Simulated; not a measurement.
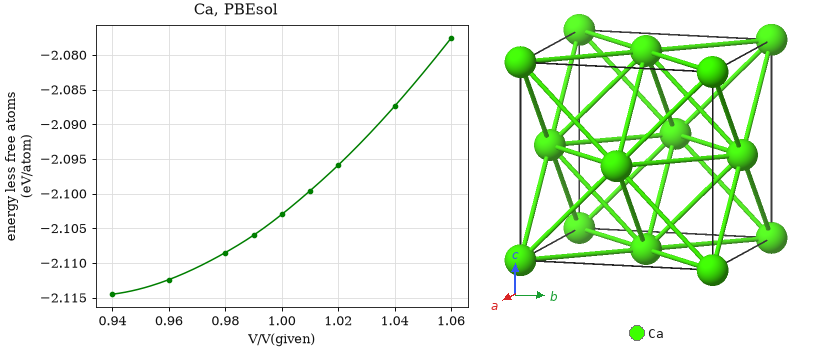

How it was computed, with an electronic-structure code: periodic Kohn-Sham DFT of a crystal at fixed atoms, scaled to the stated factor times the given cell, energy less spherical unpolarised free atoms. Level: PBEsol.

method all-electron LAPW; relativity scalar; k mesh 11×11×11; occupations Fermi–Dirac; smearing width 0.05 eV; basis error target 1 (meV/atom); nucleus Gaussian.

Cell as given: a = 3.952 Å, b = 3.952 Å, c = 3.952 Å, α = 60.00°, β = 60.00°, γ = 60.00°; 1 atom.

Energy less free atoms against V/V(given) for Ca, space group Fm-3m (No. 225). The conventional cell is drawn beside the plot.

V(given) is 43.63 Å³/atom.

The energy less free atoms rises from −2.1145 eV/atom at V/V(given) 0.94 to −2.0776 eV/atom at 1.06.

Keep in mind: the volumes run don't bracket the minimum of the energy, so any equilibrium value is extrapolated.

One of the inputs:
```
crystal:
  lattice:
    - [0.0, 2.7942, 2.7942]
    - [2.7942, 0.0, 2.7942]
    - [2.7942, 2.7942, 0.0]
  atoms:
    - { symbol: Ca, position: [0.0, 0.0, 0.0] }
kpoints:
  mp_grid: { grid: [11, 11, 11] }
  band_path:
    path:
      - [0.0, 0.0, 0.0]
      - [0.5, 0.0, 0.5]
      - [0.625, 0.25, 0.625]
      - [0.375, 0.375, 0.75]
      - [0.0, 0.0, 0.0]
      - [0.5, 0.5, 0.5]
      - [0.5, 0.25, 0.75]
      - [0.5, 0.0, 0.5]
    npoints: 14
scf:
  occupations: { method: fermi_dirac, width: 0.05 }
hamiltonian:
  xc: pbesol
  pseudopotentials: { kind: all_electron, lapw: { basis_error: 0.001 } }
output:
  forces: true
  stress: true
  eigenvalues: true
  populations: true
  dos: { projected: true, de: 0.2, e_range: [-14, 8] }
```

Command:
```bash
dft run input.yaml --threads 1 --pin off --max-ram 3072MiB --backend cpu --events-out ev --progress --plain --runs-dir out
```

Timing: 9 timed runs behind this needed 1.8 to 2.4 s of wall time each (median 1.9 s), on one thread of Arm Neoverse V2. The hosts were shared, and the program was a development build.
